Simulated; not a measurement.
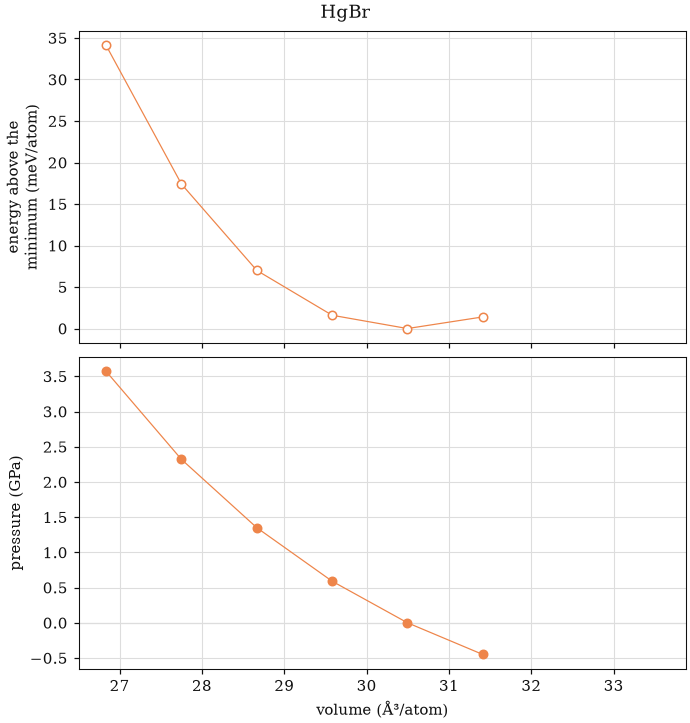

The figure shows the energy above the minimum and pressure against volume for HgBr, space group I4/mmm (No. 139).

Starting cell:
```
CELL_PARAMETERS angstrom
-2.32509 2.32509 5.64099
2.32509 -2.32509 5.64099
2.32509 2.32509 -5.64099
ATOMIC_POSITIONS crystal
Hg 0.11543 0.11543 0.00000
Hg 0.88457 0.88457 0.00000
Br 0.34544 0.34544 0.00000
Br 0.65456 0.65456 0.00000
```

Method: third-order Birch-Murnaghan fit to density functional energies at scaled volumes of the given relaxed cell, shape and atoms relaxed at each volume; energies count from the fitted minimum; plane waves with PAW datasets, Γ-centred k mesh. Level: PBE with D3(BJ), no spin polarisation.

wave cutoff 420 eV; k mesh 8×8×8; occupations Gaussian; smearing width 0.02 eV.

The points at volume 32.325 Å³/atom and 33.545 Å³/atom are left out of the plot. What values does the calculation give there?

```csv
volume (Å³/atom),energy above the minimum (meV/atom),pressure (GPa)
32.325,5.0,-0.79
33.545,12.3,-1.11
```

Wall times with 4 atoms in the input, where recorded: PBE+D3(BJ) fixed-volume relaxation (7 runs), 42 to 58 s each; PBE+D3(BJ) cell relaxation, 63 s. They ran on one thread of Arm Neoverse V2. Each time covers all that its run computed. The hosts were shared with other jobs. The program was a development build.
